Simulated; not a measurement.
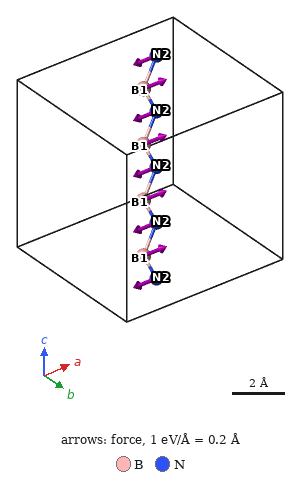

Starting geometry of a wire of composition BN with the computed forces as purple arrows. A ball-and-stick model of the 3 repeat of the cell, with the vacuum cut short, seen from a free direction.

Case: zigzag chain of atoms.

Level of theory: DFT PBE, scalar-relativistic, plane waves, PAW. Set-up: plane-wave cutoff 420 eV; k-point mesh 1 × 1 × 25; occupations gaussian; smearing width 0.05 eV; collinear spin; cell relaxed at fixed a, b, alpha, beta, gamma; force threshold 0.01 eV/Å; at most 45 steps.

### Is this structure relaxed? If not, where do the atoms go?

It isn't relaxed: the largest force vector, on B atoms, is 5.78 eV/Å. The atoms end up moving mostly along the starting forces (cosine between the two patterns 1.00). After 5 accepted moves (7 points after the start) the energy has fallen by 1.408 eV per cell of the calculation. Largest force component: 5.8 eV/Å at the start, under 0.0001 eV/Å at the end. The SCF was repeated twice at an unchanged geometry on a basis and grid sized afresh for the cell, which shifted the energy by 2.3 meV per cell of the calculation at most. The largest moves relative to the layer's centre, 0.32 Å, are those of B1 and N2. By element the largest moves are B 0.32 Å, N 0.32 Å. Along the periodic axis the drawn cell goes c 7.628 → 7.866 Å (+3.1 %). Some distances before and after: B1–N2 1.421 → 1.311 Å. Among the angles between lasting bonds that change: N2–B1–N2 126.9° → 180.0°, B1–N2–B1 126.9° → 180.0°. The program noted that the starting moments weren't kept.

The PBE cell relaxation behind this (2 atoms in its input) took 36 s of wall time on 2 threads of Arm Neoverse V2, with a peak memory of 0.45 GiB. The command was `dft run input.yaml --threads 2 --pin off --max-ram 5120MiB --backend cpu --events-out ev --progress --plain --runs-dir out`. The host was shared with other jobs. The program was a development build.
